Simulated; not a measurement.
**Si$_{16}$S: geometry relaxation (part 1 of 4)**

- system: Si$_{16}$S (slab, 17 atoms in the cell)
- method: DFT PBE, scalar-relativistic, plane waves, PAW, PAW set soft_1, spin-polarised

The structure derives from a Materials Project entry. The input holds or restrains some coordinates. Figures and captions count atoms from 1; the log counts them from 0 in places.

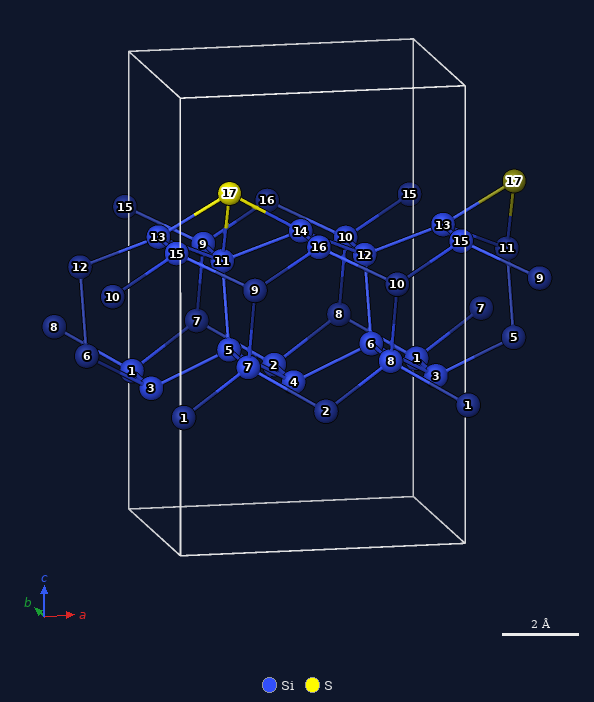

Figure 1. The input geometry (ball-and-stick view of the cell of the calculation, with the vacuum cut short, seen slightly off an axis; neighbours outside the cell are drawn fainter; atoms are numbered from 1 in the order of the input). An atom can appear more than once, as a periodic image.

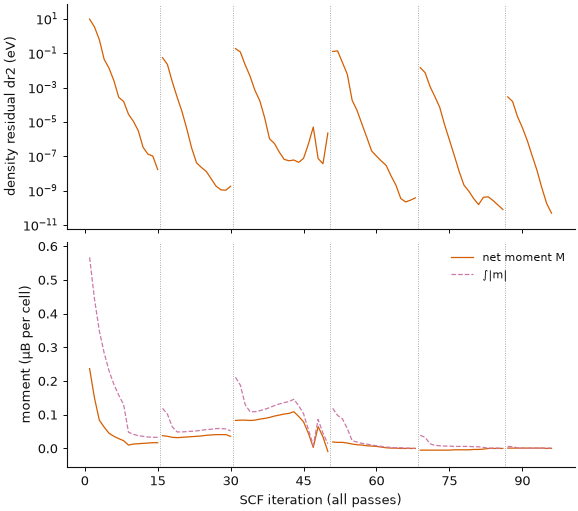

Figure 2. Convergence of the self-consistent field: density residual dr2 and magnetic moment against the SCF iteration. The dotted lines part the SCF passes of the relaxation: geometry steps, rejected trials and re-solves on a re-selected basis. The 6 passes take 10 to 20 iterations each, 96 in all. The net moment goes from 0.2 to 0.0 μB per cell, and ∫|m| falls to zero.

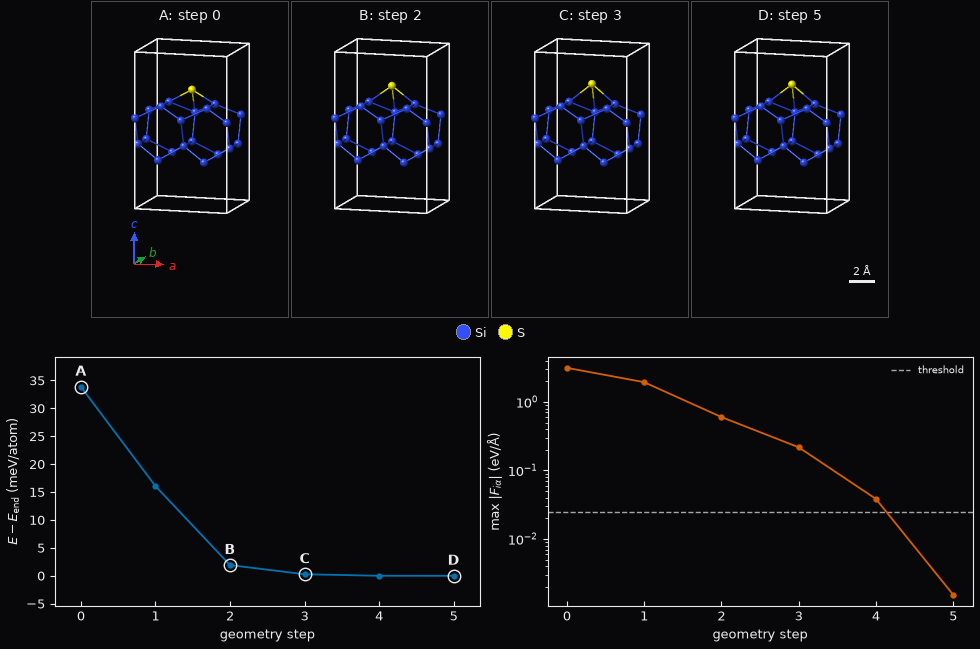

Figure 3. Frames of the restrained relaxation (ball-and-stick view of the cell of the calculation, with the vacuum cut short (origin shifted), seen slightly off an axis) above the curves, on which the letters mark them (the first geometry is step 0 here and step 1 in the log).

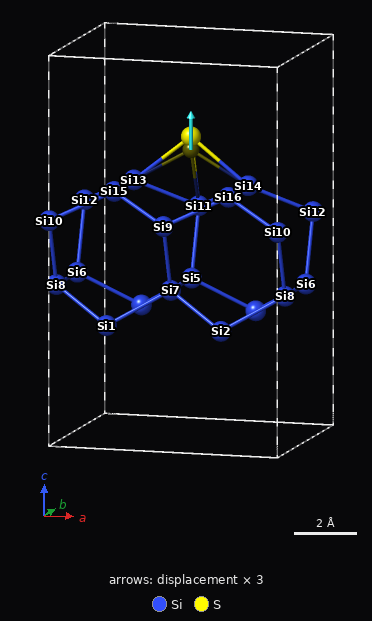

Figure 4. Start (faint) and end (solid) with the displacements as teal arrows, magnified 3 times (ball-and-stick view of the cell of the calculation, with the vacuum cut short (origin shifted), seen slightly off an axis). The energy falls by 33.9 meV per atom in 5 geometry steps. Largest force component left free by the constraints: 3.1 eV/Å at the start, 0.0015 eV/Å at the end. The atom that moves furthest is S17 (0.43 Å). Si stays in place. The cell stays as it was. Among the contacts that change: Si11–S17 2.186 → 2.581 Å, Si13–S17 2.213 → 2.452 Å. Among the angles that change: Si13–S17–Si14 121.0° → 103.5°, Si11–S17–Si13 63.3° → 54.5°, Si11–Si13–S17 57.8° → 65.6°. (Atoms are counted from 1 in the order of the input.)

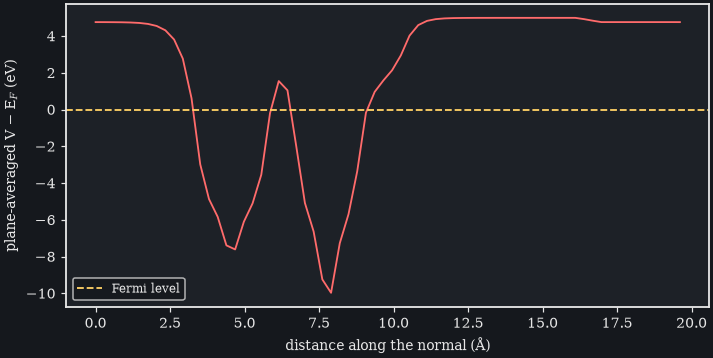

Figure 5. Plane average of the electrostatic potential energy of an electron across the cell, from the Fermi level. The vacuum level lies 4.99 eV above the Fermi level on the upper side and 4.76 eV on the lower.

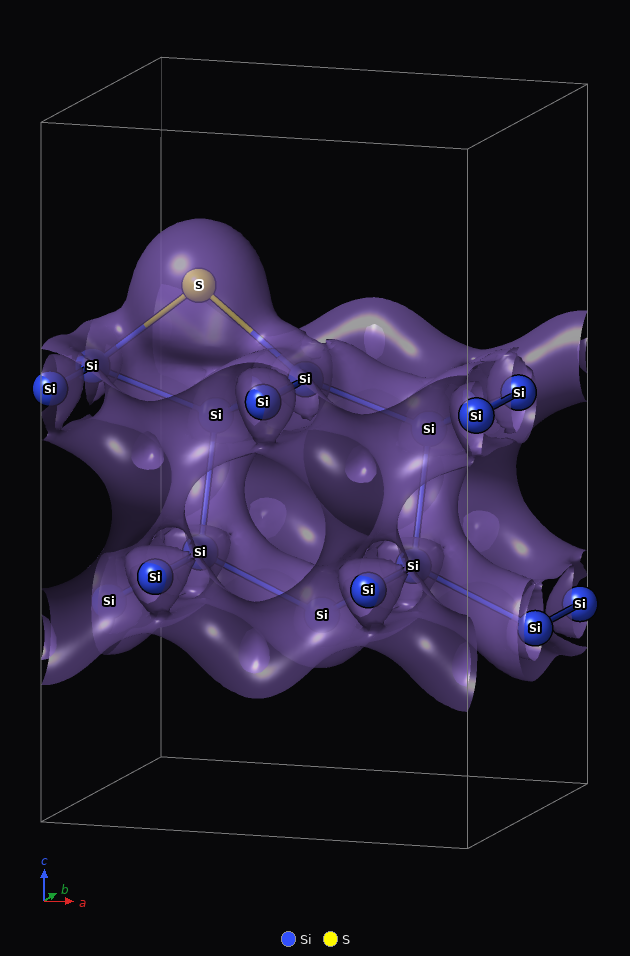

Figure 6. Isosurface of the valence charge density (pseudo) at 0.3 e/Å³ (purple), seen slightly off an axis. Sticks mark near contacts. At this value the density is joined into sheets; it holds about 50 % of the electrons treated as valence. On the grid the lowest density along these lines, outside the cores, is 0.59 e/Å³ (Si–Si, 2.24 Å), 0.37 e/Å³ (Si–S, 2.45 Å), 0.54 e/Å³ (Si–Si, 2.31 Å) and 0.52 e/Å³ (Si–Si, 2.36 Å). In a PAW calculation such maps are meaningful between the atoms, not at the nuclei.

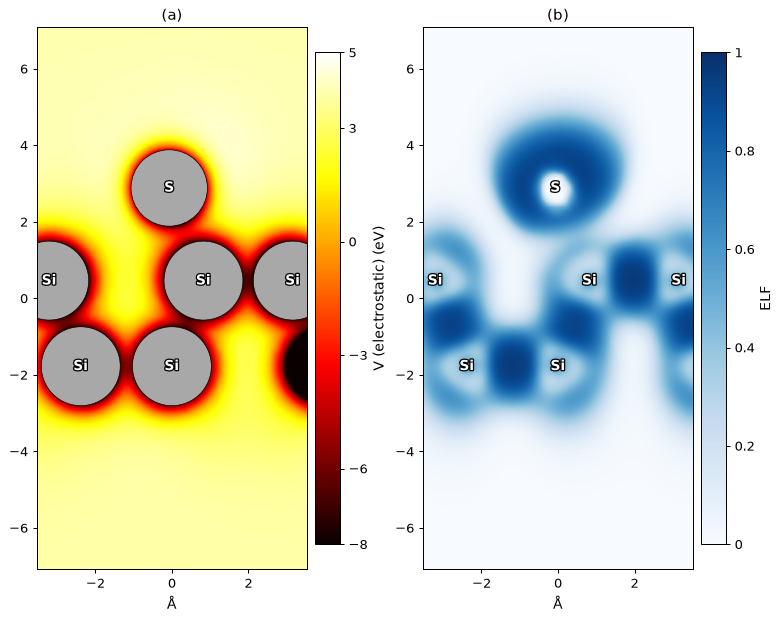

Figure 7. (a) electrostatic potential energy of an electron; (b) electron localisation function on the (100) plane of the calculation cell, a cut from vacuum to vacuum. Grey discs, where drawn, cover atomic cores. Si–Si (2.38 Å): the ELF peaks at about 0.95 between the atoms, which marks a covalent bond.

These pictures come from the run below.

### The input
```yaml
crystal:
  lattice:
    - [7.7021643869, 0.0, 0.0]
    - [0.0, 6.3646811531, 0.0]
    - [0.0, 0.0, 19.7525435111]
  atoms:
    - { symbol: Si, position: [0.0, 0.9370679262, 0.2025055658] }
    - { symbol: Si, position: [0.5, 0.9370679262, 0.2025055658] }
    - { symbol: Si, position: [0.0, 0.5629320738, 0.2025055658] }
    - { symbol: Si, position: [0.5, 0.5629320738, 0.2025055658] }
    - { symbol: Si, position: [0.25, 0.4370679262, 0.258787516] }
    - { symbol: Si, position: [0.75, 0.4370679262, 0.258787516] }
    - { symbol: Si, position: [0.25, 0.0629320738, 0.258787516] }
    - { symbol: Si, position: [0.75, 0.0629320738, 0.258787516] }
    - { symbol: Si, position: [0.25, 0.9333044689, 0.3720589473] }
    - { symbol: Si, position: [0.75, 0.9333044689, 0.3720589473] }
    - { symbol: Si, position: [0.25, 0.5666955311, 0.3720589473] }
    - { symbol: Si, position: [0.75, 0.5666955311, 0.3720589473] }
    - { symbol: Si, position: [0.0, 0.4259907554, 0.4177964983] }
    - { symbol: Si, position: [0.5, 0.4259907554, 0.4177964983] }
    - { symbol: Si, position: [0.0, 0.0740092446, 0.4177964983] }
    - { symbol: Si, position: [0.5, 0.0740092446, 0.4177964983] }
    - { symbol: S, position: [0.25, 0.4259907554, 0.4730042543], spin: 2.0 }
basis:
  ecutwfc: 420
kpoints:
  mp_grid: { grid: [4, 4, 1] }
hamiltonian:
  xc: pbe
  pseudopotentials: { kind: paw, paw: { folder: soft_1 } }
scf:
  occupations: { method: gaussian, width: 0.05 }
output:
  forces: true
  eigenvalues: true
  populations: true
  write_density: true
  write_potential: true
  elf: true
  volumetric_format: npy
magnetization:
  spin_polarized: true
relax:
  adjacent_minimum: "off"
  f_tol: 0.025
  max_steps: 16
  constraints:
    - { sites: [0, 1, 2, 3, 4, 5, 6, 7, 8, 9, 10, 11, 12, 13, 14, 15] }
    - { sites: [16], fix: xy }
efield:
  axis: 3
  dipole_correction: true
  ramp_width: 0.04
```

Launch command:
```bash
dft run input.yaml --threads 4 --pin off --max-ram 12288MiB --backend cpu --events-out ev --progress --plain --runs-dir out
```

### What the program printed
```
Engine: dft, aarch64-unknown-linux-gnu
Pseudopotentials: kind: paw
Pseudopotential: Si, paw, valence charge 4, recommended cutoff 420 eV (normal), [file]
Pseudopotential: S, paw, valence charge 6, recommended cutoff 420 eV (normal), [file]
Functional definition: PBE
  parameter kappa = 0.804
  parameter beta = 0.06672455060314922
  exchange = pbe_x(kappa = kappa, mu = beta*pi^2/3)
  correlation = pbe_c(beta = beta)
Crystal: 17 atoms, lattice volume = 968.306 Å³
Basis set: ecut = 420 eV, 18943 PW (Γ), exchange–correlation on 108×90×270 points (8 copies of the dense FFT grid, shifted against one another)
Bands: 53, of which v1, the nominal top of the filled ones, is band 35 counted from 1 (34 counted from 0)
Symmetry: 2 space group operations
k-points: 9 of 16 (time reversal used)
Non-local potential: Si, projectors of the file, l = 0: 2, l = 1: 2, l = 2: 1
Non-local potential: S, projectors of the file, l = 0: 2, l = 1: 2, l = 2: 1
PAW form: soft (Blöchl's): semilocal exchange-correlation on the pseudo side does not see the compensation charge
PAW one-centre angular grid: Si, 110 points (default); XC on 64 Gauss nodes
PAW one-centre angular grid: S, 110 points (default); XC on 64 Gauss nodes
Initial density: superposition of atomic densities (neutral atoms: chi_scale 0, normalization atom)
Starting moments: Σ|m| = 2 μB on 1 of 17 sites
Initial wavefunctions: pseudopotential atomic-orbital guess
Functional: x = pbe(κ = 0.804, μ = 0.2195149727645171), c = pbe(β = 0.06672455060314922)
```

A run of the PBE relaxation behind this (17 atoms in its input) took 2 min (wall time) on 4 threads of AMD EPYC 9R45 (Zen 5), with a peak memory of 1.9 GiB. The host was shared, so the time is rough. The program was a development build.
